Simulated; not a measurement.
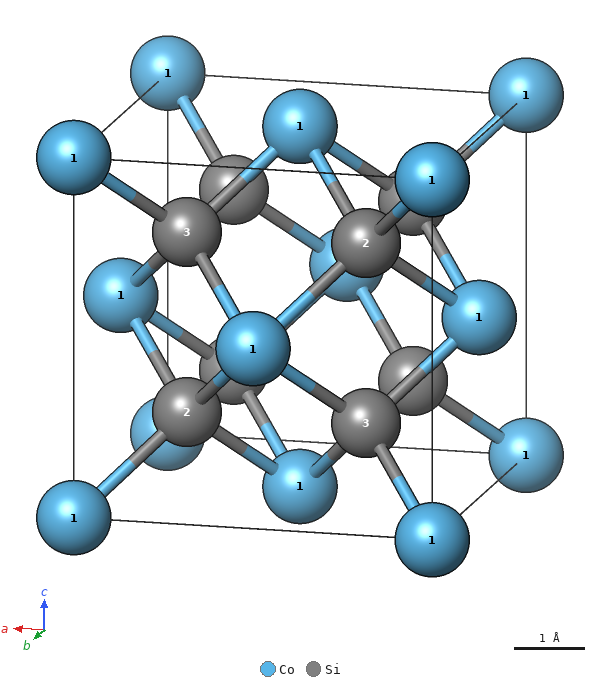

Reference structure: a crystal of CoSi2 (set up in Fm-3m). Style: ball-and-stick. Shown: the conventional cell (4 times the calculation's cell), from a free direction. Lengths and directions refer to the drawn axes.

All numbers below come from DFT, PBEsol, PAW with the program's default frozen-core files, scalar-relativistic. Settings: plane-wave cutoff 420 eV; k-point mesh 11 × 11 × 11; occupations fermi dirac; smearing width 0.05 eV; collinear spin.

Change: All lengths are scaled by −2.0 % (volume −6.0 %), the atoms keeping their fractional coordinates. No relaxation follows.

Input file:
```yaml
crystal:
  lattice:
    - [0.0, 2.6277397366, 2.6277397366]
    - [2.6277397366, 0.0, 2.6277397366]
    - [2.6277397366, 2.6277397366, 0.0]
  atoms:
    - { symbol: Co, position: [0.0, 0.0, 0.0], spin: 2.0 }
    - { symbol: Si, position: [0.25, 0.25, 0.25] }
    - { symbol: Si, position: [0.75, 0.75, 0.75] }
magnetization:
  spin_polarized: true
kpoints:
  mp_grid: { grid: [11, 11, 11] }
scf:
  occupations: { method: fermi_dirac, width: 0.05 }
hamiltonian:
  xc: pbesol
  pseudopotentials: { kind: paw }
output:
  forces: true
  stress: true
  eigenvalues: true
  efg: { contact_densities: true }
```

Command:
```bash
dft run input.yaml --threads 1 --pin off --max-ram 6144MiB --backend cpu --events-out ev --progress --plain --runs-dir out
```

Question: What is the effect?

Answer: Some distances before and after: Co–Si 2.323 → 2.276 Å. The space group stays Fm-3m (No. 225). The energy rises by 1.2 meV per atom. The pressure goes from −5.4 to 6.7 GPa. All forces vanish by symmetry.

The changed structure in the same view:

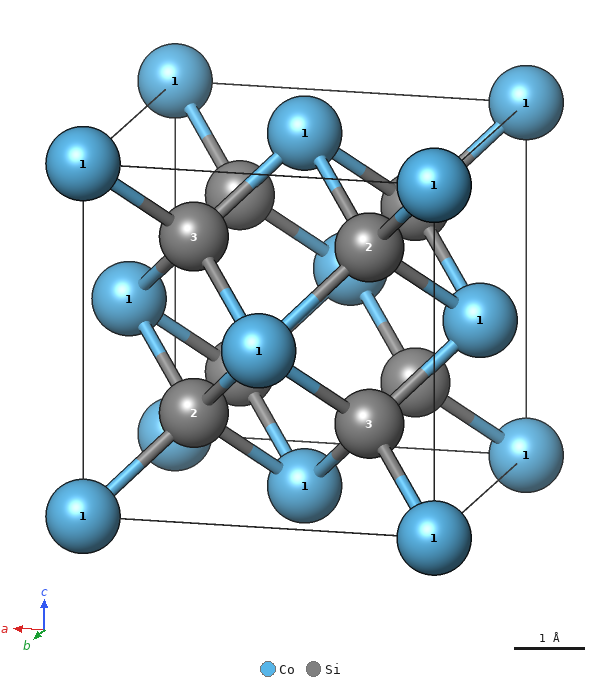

Time and hardware: of two timed runs behind this (inputs of 3 atoms), the shorter took 10 s of wall time and the longer 47 s, on one thread of Arm Neoverse V1. The hosts were shared, and the program was a development build.
